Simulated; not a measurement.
**AlCu3: single-point calculation**

AlCu3 (I4mm, 4 atoms in the cell), computed with DFT PBEsol, scalar-relativistic, plane waves, PAW, PAW set soft_1, no spin polarisation.

The structure derives from a Materials Project entry. Figures and captions count atoms from 1; the log counts them from 0 in places.

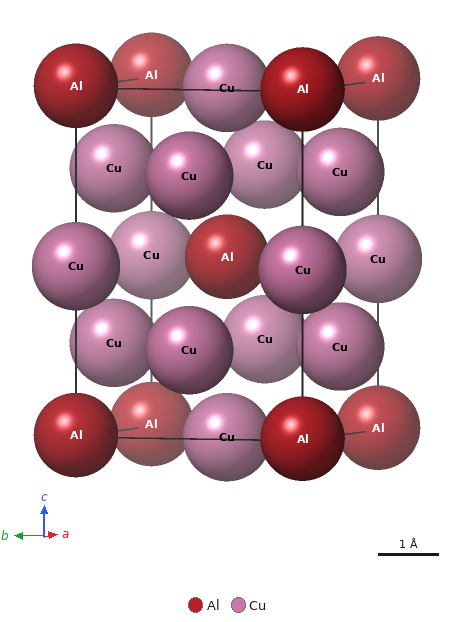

Fig. 1: The structure as given in the input (spheres-only view of the cell 2 times as large as that of the calculation, set on its symmetry axes, seen at an oblique angle). An atom can appear more than once, as a periodic image.

Results in brief

- outcome: converged
- space group (tolerance 0.01 Å): I4mm (107)
- electrons treated: 60
- free energy: −20291.5868 eV
- Fermi energy: 15.066 eV
- gap on the k-point mesh: none (metallic)
- pressure: 0.43 GPa
- largest force (length of the vector): 0.566 eV/Å
- hardware: 2 threads of Intel Xeon (Granite Rapids), 32 GiB of memory available, shared host
- wall time: 14 s (CPU time 27 s)
- peak memory: 0.59 GiB

Notes

Warnings of the run: the PAW datasets were made with another functional.

The input
```yaml
crystal:
  lattice:
    - [0.0, 2.84977822, 2.9505519832]
    - [2.84977822, 0.0, 2.9505519832]
    - [2.84977822, 2.84977822, 0.0]
  atoms:
    - { symbol: Al, position: [0.0058905735, 0.0058905735, -0.0058905735] }
    - { symbol: Cu, position: [0.489318053, 0.489318053, 0.510681947] }
    - { symbol: Cu, position: [0.2540904091, 0.2540904091, 0.2459095909] }
    - { symbol: Cu, position: [0.7540904091, 0.7540904091, 0.7459095909] }
basis:
  ecutwfc: 520.0
kpoints:
  mp_grid: { grid: [12, 12, 12] }
hamiltonian:
  xc: pbesol
  pseudopotentials: { kind: paw, paw: { folder: soft_1 } }
scf:
  occupations: { method: gaussian, width: 0.15 }
output:
  forces: true
  stress: true
  eigenvalues: true
  write_density: true
  write_potential: true
  elf: true
  volumetric_format: npy
```

Run as:
```bash
dft run input.yaml --threads 2 --pin off --max-ram 4096MiB --backend cpu --events-out ev --progress --plain --runs-dir out
```

Output
```
Warning: [file] the record states the generating functional pbe (its physics header spells it `PBE`), which answers neither for hamiltonian.xc's functional nor for the pbesol family's — results may be inconsistent (PPs are generated against a specific XC)
Warning: [file] the record states the generating functional pbe (its physics header spells it `PBE`), which answers neither for hamiltonian.xc's functional nor for the pbesol family's — results may be inconsistent (PPs are generated against a specific XC)
Engine: dft, x86_64-unknown-linux-gnu
Pseudopotentials: kind: paw
Pseudopotential: Al, paw, valence charge 3, recommended cutoff 420 eV (normal), [file]
Pseudopotential: Cu, paw, valence charge 19, recommended cutoff 420 eV (normal), [file]
Functional definition: PBEsol
  exchange = pbesol_x
  correlation = pbesol_c
Crystal: 4 atoms, lattice volume = 47.924 Å³
Basis set: ecut = 520 eV, 1283 PW (Γ), exchange–correlation on 64×64×60 points (8 copies of the dense FFT grid, shifted against one another)
Bands: 36, of which v1, the nominal top of the filled ones, is band 30 counted from 1 (29 counted from 0)
Symmetry: 8 space group operations
Space group: I4mm (ITA 107), of the structure as read, at distance tolerance 3.6e-5 Å
k-points: 163 of 1728 (time reversal used)
Non-local potential: Al, projectors of the file, l = 0: 2, l = 1: 2, l = 2: 1
Non-local potential: Cu, projectors of the file, l = 0: 3, l = 1: 2, l = 2: 3, l = 3: 1
PAW form: soft (Blöchl's): semilocal exchange-correlation on the pseudo side does not see the compensation charge
PAW frozen core: Al, regenerated for the run's functional, and the local potential with it (the file was generated under x = pbe(κ = 0.804, μ = 0.2195149727645171), c = pbe(β = 0.06672455060314922))
PAW frozen core: Cu, regenerated for the run's functional, and the local potential with it (the file was generated under x = pbe(κ = 0.804, μ = 0.2195149727645171), c = pbe(β = 0.06672455060314922))
PAW one-centre angular grid: Al, 110 points (default); XC on 64 Gauss nodes
PAW one-centre angular grid: Cu, 590 points (default); XC on 64 Gauss nodes
Initial density: superposition of atomic densities (chi_scale 0.1, normalization cell, long waves kept (reshape's long-wave potential 0.00 eV rms))
Initial wavefunctions: pseudopotential atomic-orbital guess
Functional: x = pbesol(κ = 0.804, μ = 0.12345679012345678), c = pbesol(β = 0.046)
SCF iter   1: F=—  HF=-20296.543274 eV  |F-HF|=—  |Δ(HF+E_count)|=         —  Δρ=3.15e-1  dr2=3.07e1  ethr=3.10e-3  ⟨swp⟩=4.7  Hψ=19803  notcnv=0
preconditioner: auto → Kerker (q_TF=auto, 2.832 Å⁻¹)  [metal: Δε(μ)=0.028 eV  Ē_g=7.665 eV  σ=0.150 eV  W_gap=0.11  n_scr=14 (ndim 8)  ℏωp=32.2 eV  f_vac=0.000  D(μ)=1.55/eV (n_scr^D=14)]
SCF iter   2: F=—  HF=-20292.496746 eV  |F-HF|=—  |Δ(HF+E_count)|=    4.05e0  Δρ=8.26e-2  dr2=2.90e0  ethr=3.10e-3  ⟨swp⟩=2.1  Hψ=12854  notcnv=0  defer=199
SCF iter   3: F=—  HF=-20291.756569 eV  |F-HF|=—  |Δ(HF+E_count)|=   7.40e-1  Δρ=5.18e-2  dr2=1.17e0  ethr=3.10e-3  ⟨swp⟩=2.0  Hψ=7870  notcnv=0  defer=210
SCF iter   4: F=—  HF=-20291.546811 eV  |F-HF|=—  |Δ(HF+E_count)|=   2.10e-1  Δρ=1.04e-2  dr2=5.27e-2  ethr=1.95e-3  ⟨swp⟩=2.0  Hψ=8669  notcnv=0  defer=210
SCF iter   5: F=—  HF=-20291.590146 eV  |F-HF|=—  |Δ(HF+E_count)|=   4.33e-2  Δρ=7.99e-3  dr2=1.75e-2  ethr=8.78e-5  ⟨swp⟩=2.1  Hψ=10778  notcnv=0  defer=211
SCF iter   6: F=—  HF=-20291.585260 eV  |F-HF|=—  |Δ(HF+E_count)|=   4.89e-3  Δρ=1.33e-3  dr2=5.88e-4  ethr=2.92e-5  ⟨swp⟩=2.0  Hψ=9072  notcnv=0  defer=211
SCF iter   7: F=—  HF=-20291.586795 eV  |F-HF|=—  |Δ(HF+E_count)|=   1.53e-3  Δρ=5.88e-4  dr2=1.98e-4  ethr=9.80e-7  ⟨swp⟩=2.0  Hψ=10551  notcnv=0  defer=211
SCF iter   8: F=—  HF=-20291.586745 eV  |F-HF|=—  |Δ(HF+E_count)|=   5.02e-5  Δρ=1.35e-4  dr2=1.31e-5  ethr=3.31e-7  ⟨swp⟩=2.0  Hψ=8135  notcnv=0  defer=211
SCF iter   9: F=—  HF=-20291.586757 eV  |F-HF|=—  |Δ(HF+E_count)|=   1.25e-5  Δρ=3.36e-5  dr2=5.16e-7  ethr=2.19e-8  ⟨swp⟩=2.0  Hψ=8511  notcnv=0  defer=211
SCF iter  10: F=—  HF=-20291.586757 eV  |F-HF|=—  |Δ(HF+E_count)|=   1.14e-7  Δρ=8.68e-6  dr2=2.02e-8  ethr=1.67e-10  ⟨swp⟩=12.5  Hψ=40359  notcnv=0
SCF iter  11: F=-20291.586757 eV  HF=-20291.586757 eV  |F-HF|=4.17e-9  |Δ(HF+E_count)|=   1.57e-8  Δρ=4.59e-6  dr2=7.47e-9  ethr=3.37e-11  ⟨swp⟩=6.1  Hψ=30669  notcnv=0
SCF 1 converged in 11 iterations: F = -20291.586757 eV  dr2 = 7.47e-9
  greatest PAW one-centre occupation: 1.000 electrons in one spin orbital (limit 2), on the Cu atom at site 1 (counted from 0), in its partial waves of l = 0
```

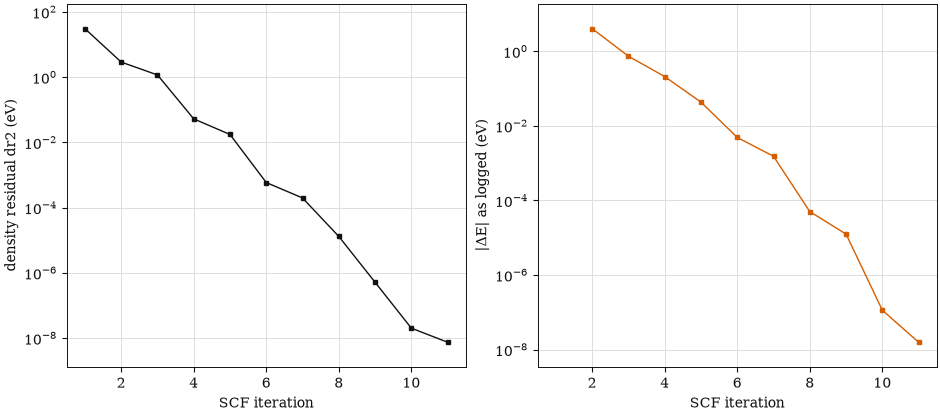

Fig. 2: Convergence of the self-consistent field: density residual dr2 and size of the energy change against the SCF iteration. The residual falls at every step.

```
SCF converged after 11 iterations
Free energy (F): -20291.586757 eV
Harris-Foulkes:  -20291.586757 eV  (|F-HF|=4.17e-9)
Internal energy: -20291.573954 eV  (E = F + TS)
E sigma→0 (E₀):  -20291.580355 eV
Entropy (-TS):   -0.012803 eV (-3.201 meV/atom)
Fermi energy:    15.065712 eV
--- Per-component energies (eV) ---
  E_band       = -1171.491183
  E_kinetic    = 812.576718
  E_local      = -15232.445652  (includes V_loc(G=0)·N_el)
  E_nonlocal   = 2679.929310
  E_hartree    = 6542.824092
  E_xc         = -246.124386
  E_vxc        = -299.937797  (∫ρ·V_xc dr)
  E_paw        = -5789.665262  (= ΣΔE_a)
  E_vpaw       = -2217.255789  (= ΣTr[D̂ρ^β])
  E_aug_tail   = 0.001062  (compensation charges beyond the density's cutoff)
  E_ewald      = -9059.307583
  E_core_change = 0.637747  (= ΣΔE_core)
  E_smearing   = -0.012803  (= −TS)
  E_closure    = -0.000000  (closes the sum)
  Σ components = -20291.586757   (vs F -20291.586757, Δ=0.00e0)
--- Forces (eV/Å), atoms counted from 1 ---
  atom   1  Al     0.00000000     0.00000000    -0.11572474
  atom   2  Cu     0.00000000     0.00000000     0.56558584
  atom   3  Cu    -0.00000000     0.00000000    -0.22492889
  atom   4  Cu    -0.00000000    -0.00000000    -0.22492889
  max |Σ_I F_I| component: 3.33e-6 eV/Å
--- Stress (GPa, compression-positive) ---
        0.504561       0.000000      -0.000000
        0.000000       0.504561       0.000000
       -0.000000       0.000000       0.274231
  P = ⅓ Tr σ = 0.4278 GPa (4.278 kbar)
--- Band table (eV; the first three rows and the last of 163) ---
  k-point 0: bands = ["-97.8420", "-97.8394", "-97.5318", "-55.3715", "-55.3704", "-55.3704", "-55.3670", "-55.3500", "-55.3500", "-55.0552", "-55.0552", "-55.0461", "4.3638", "10.2598", "10.3292", "10.4167", "10.4226", "10.4226", "11.2355", "11.2355", "11.2527", "12.2830", "12.2830", "12.2943", "12.4383", "12.5154", "12.5562", "12.6036", "18.7220", "18.7220", "18.8651", "19.2111", "19.2426", "19.2426", "20.2134", "21.3058"]
  k-point 1: bands = ["-97.8420", "-97.8394", "-97.5318", "-55.3717", "-55.3703", "-55.3702", "-55.3670", "-55.3501", "-55.3500", "-55.0553", "-55.0552", "-55.0461", "4.4605", "10.2439", "10.3009", "10.3781", "10.4798", "10.4922", "11.2281", "11.2351", "11.2465", "12.2046", "12.2286", "12.2361", "12.4745", "12.5398", "12.5533", "12.5986", "17.4207", "18.3648", "18.4174", "19.4164", "19.6293", "19.6947", "20.7466", "21.3409"]
  k-point 2: bands = ["-97.8418", "-97.8396", "-97.5318", "-55.3721", "-55.3701", "-55.3700", "-55.3668", "-55.3505", "-55.3501", "-55.0554", "-55.0550", "-55.0460", "4.7483", "10.2088", "10.2905", "10.2920", "10.6027", "10.6183", "11.2037", "11.2099", "11.2164", "12.0211", "12.1048", "12.1165", "12.5129", "12.5288", "12.5918", "12.5938", "15.8538", "17.9697", "17.9714", "19.1899", "19.6543", "20.1006", "21.1353", "21.5049"]
  k-point 162: bands = ["-97.8413", "-97.8399", "-97.5321", "-55.3741", "-55.3740", "-55.3740", "-55.3618", "-55.3483", "-55.3483", "-55.0535", "-55.0535", "-55.0490", "8.0978", "8.3290", "9.8198", "10.0470", "10.9401", "10.9401", "11.0401", "11.5732", "11.5732", "11.9798", "12.1078", "12.4810", "12.4984", "12.6784", "12.7334", "12.7334", "12.8770", "13.0213", "13.0213", "17.2678", "17.6710", "26.0638", "26.0638", "26.5012"]
```

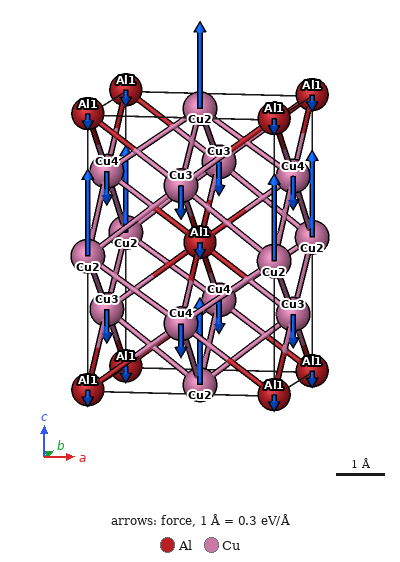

Fig. 3: Forces on the atoms as blue arrows (ball-and-stick view of the cell 2 times as large as that of the calculation, set on its symmetry axes, seen slightly off an axis; atoms are numbered from 1 in the order of the input). The largest act on Cu2 (0.57 eV/Å); Cu3, Cu4 (0.22 eV/Å). The geometry is not a stationary point of this energy.

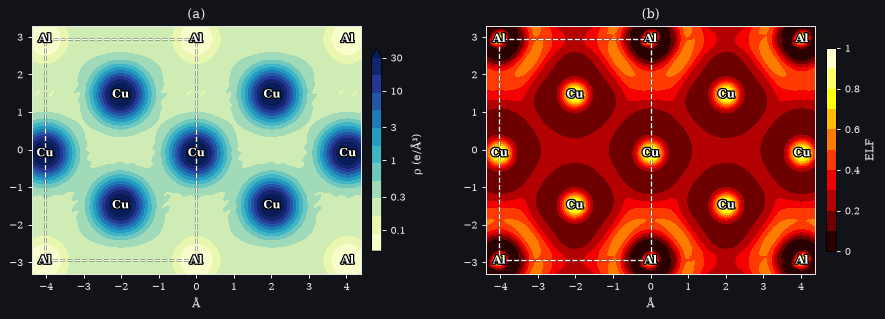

Fig. 4: (a) valence charge density (pseudo); (b) electron localisation function on the (100) plane of the conventional cell. Atoms in the plane: Al and Cu. Cu–Cu (2.45 Å): ρ is about 0.33 e/Å³ halfway; the ELF is about 0.25 at the midpoint (no localised pair between them). Cu–Cu (2.55 Å): ρ is about 0.28 e/Å³ halfway; the ELF is about 0.25 at the midpoint; no shared electron pair. Away from the nuclei the density in this plane falls to 0.14 e/Å³ at its lowest. The strong features right at Cu lie inside the PAW spheres (semicore, d or f shells) and say nothing about bonding. The fields are those of the smooth PAW valence density.

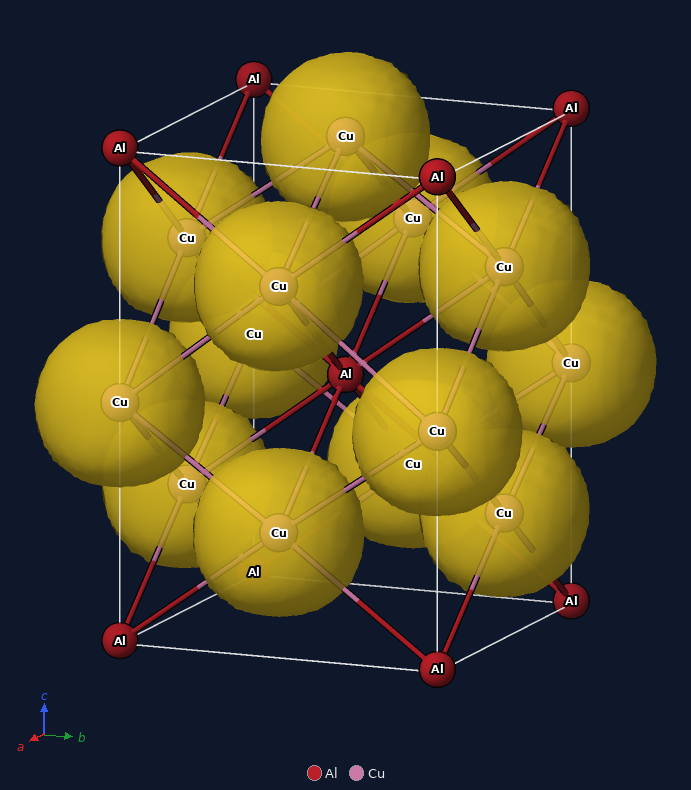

Fig. 5: Isosurface of the valence pseudo-density at 0.4 e/Å³ (yellow), seen at an oblique angle. Sticks mark near contacts. The outline is the cell set on symmetry axes. At this value the density breaks into separate islands; it holds about 85 % of the electrons treated as valence (semicore included). It is pinched off along the Cu–Cu (2.45 Å), Al–Cu (2.49 Å) and Cu–Cu (2.55 Å) contacts. On the grid the lowest density along these lines, outside the cores, is 0.33 e/Å³ (Cu–Cu, 2.45 Å), 0.24 e/Å³ (Al–Cu, 2.49 Å) and 0.27 e/Å³ (Cu–Cu, 2.55 Å).
